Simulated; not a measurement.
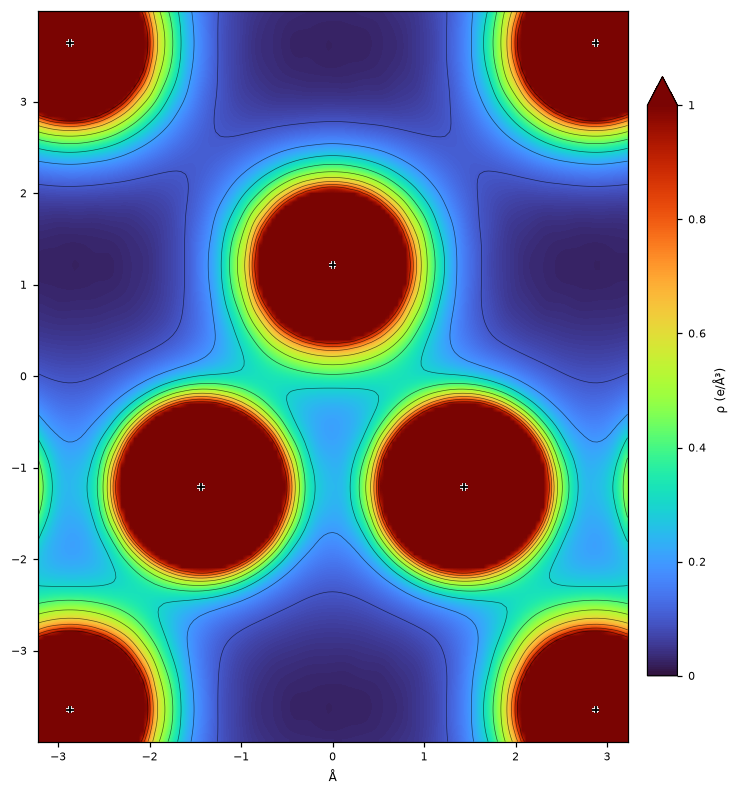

The valence pseudo-density on a plane through atoms (crosses mark nuclei in the plane).

Computed with an electronic-structure code, Kohn-Sham DFT of a periodic cell, LDA, built-in PAW.

Candidates:
A. WS$_{2}$, a = 3.13 Å, b = 3.13 Å, c = 12.16 Å, α = 90.00°, β = 90.00°, γ = 120.00°. Space group P6₃/mmc.
B. TePd, a = 4.21 Å, b = 4.21 Å, c = 5.75 Å, α = 90.00°, β = 90.00°, γ = 120.00°. Space group P6₃/mmc; computed pressure about −7 GPa in this cell.

Which system is this?

Candidate B: TePd on the (110) plane of the conventional cell, which holds Te and Pd. Te–Pd (2.82 Å): ρ is about 0.33 e/Å³ halfway.

Timing: of two timed runs behind this (inputs of 4 to 6 atoms), the shorter took 3.3 s of wall time and the longer 24 s, on 2 threads of AMD EPYC 7R43 (Zen 3). The hosts were shared, and the program was a development build.
